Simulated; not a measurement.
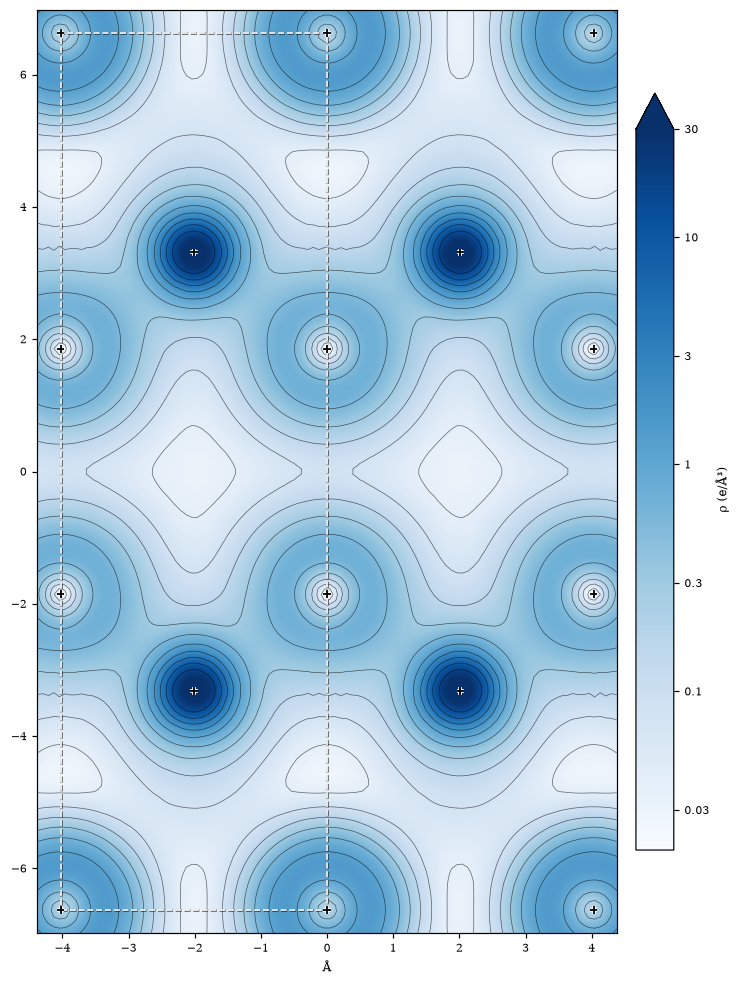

The valence pseudo-density on a plane through atoms (crosses mark nuclei in the plane).

Method: DFT, PBE, plane waves, PAW.

Candidates:
A. GaF$_{3}$, a = 5.11 Å, b = 5.11 Å, c = 13.26 Å, α = 90.00°, β = 90.00°, γ = 120.00°. Space group R-3c; started from the measured structure prototype, which need not be the ambient phase.
B. RbZn$_{4}$As$_{3}$, a = 4.15 Å, b = 4.15 Å, c = 10.43 Å, α = 90.00°, β = 90.00°, γ = 90.00°. Space group P4/mmm; started from the measured structure prototype, which need not be the ambient phase; not relaxed (largest force 0.3 eV/Å); computed pressure about 2 GPa in this cell.
C. BaZn$_{2}$P$_{2}$, a = 4.03 Å, b = 4.03 Å, c = 13.26 Å, α = 90.00°, β = 90.00°, γ = 90.00°. Space group I4/mmm; started from the measured structure prototype, which need not be the ambient phase.

**Which candidate gave the map?**

Candidate C: BaZn$_{2}$P$_{2}$ on the (010) plane of the conventional cell, which holds Ba, Zn and P. Zn–P (2.49 Å): ρ is about 0.38 e/Å³ halfway.

Timing: of two of the runs behind this (PBE relaxation; inputs of 5 to 8 atoms), the shorter needed 16 s of wall time and the longer 33 s, on 2 threads (processor not recorded). Launch command: `dft run input.yaml --threads 2 --pin off --max-ram 18432MiB --backend cpu --events-out ev --progress --plain --runs-dir out`. The program was a development build.
